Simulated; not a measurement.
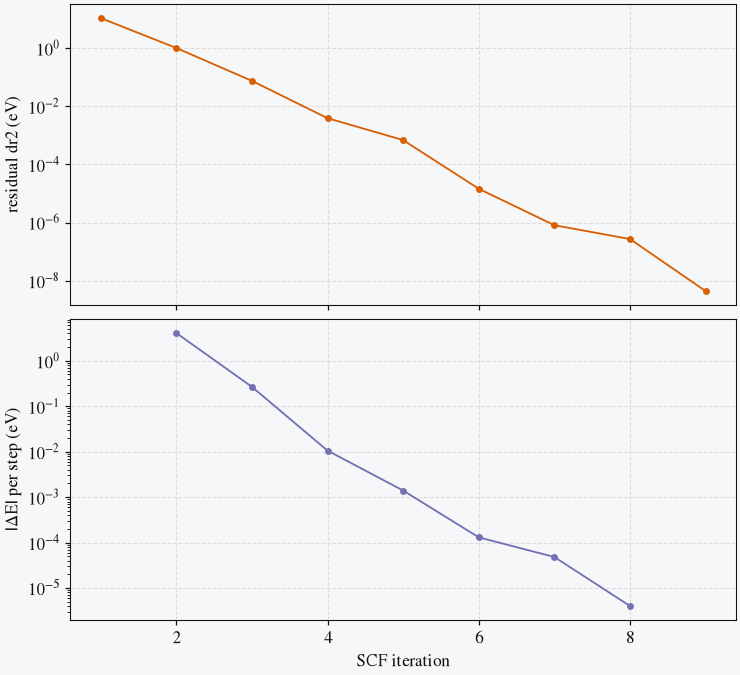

The plot shows the SCF iterations of a calculation: density residual dr2, step-to-step change of the Harris–Foulkes energy. Energy differences below 3 × 10⁻⁶ eV aren't drawn.

C (slab, 8 atoms in the cell), run with an electronic-structure code.

```
crystal:
  lattice:
    - [2.4652678563, 0.0, 0.0]
    - [-1.2326339282, 2.1349845907, 0.0]
    - [0.0, 0.0, 61.4401690593]
  atoms:
    - { symbol: C, position: [0.0, 0.0, 0.1383459735] }
    - { symbol: C, position: [0.6666666667, 0.3333333333, 0.1383539356] }
    - { symbol: C, position: [0.0, 0.0, 0.472294846] }
    - { symbol: C, position: [0.3333333333, 0.6666666667, 0.4722868839] }
    - { symbol: C, position: [0.0, 0.0, 0.527705154] }
    - { symbol: C, position: [0.6666666667, 0.3333333333, 0.5277131161] }
    - { symbol: C, position: [0.3333333333, 0.6666666667, 0.8616460644] }
    - { symbol: C, position: [0.0, 0.0, 0.8616540265] }
basis:
  ecutwfc: 420
kpoints:
  mp_grid: { grid: [12, 12, 1] }
hamiltonian:
  xc: pbe
  dispersion: d3bj
  pseudopotentials: { kind: paw_fr }
scf:
  occupations: { method: gaussian, width: 0.1 }
output:
  forces: true
  eigenvalues: true
efield:
  axis: 3
  dipole_correction: true
  ramp_width: 0.04
magnetization:
  noncollinear: true
  spin_orbit: true
```

Launched with:
```bash
dft run input.yaml --threads 2 --pin off --max-ram 5120MiB --backend cpu --events-out ev --progress --plain --runs-dir out
```

### How did this run end?

It did not finish: the time limit cut it off after 9 iterations. The residual is still falling at the last step (down to 4 × 10⁻⁹).
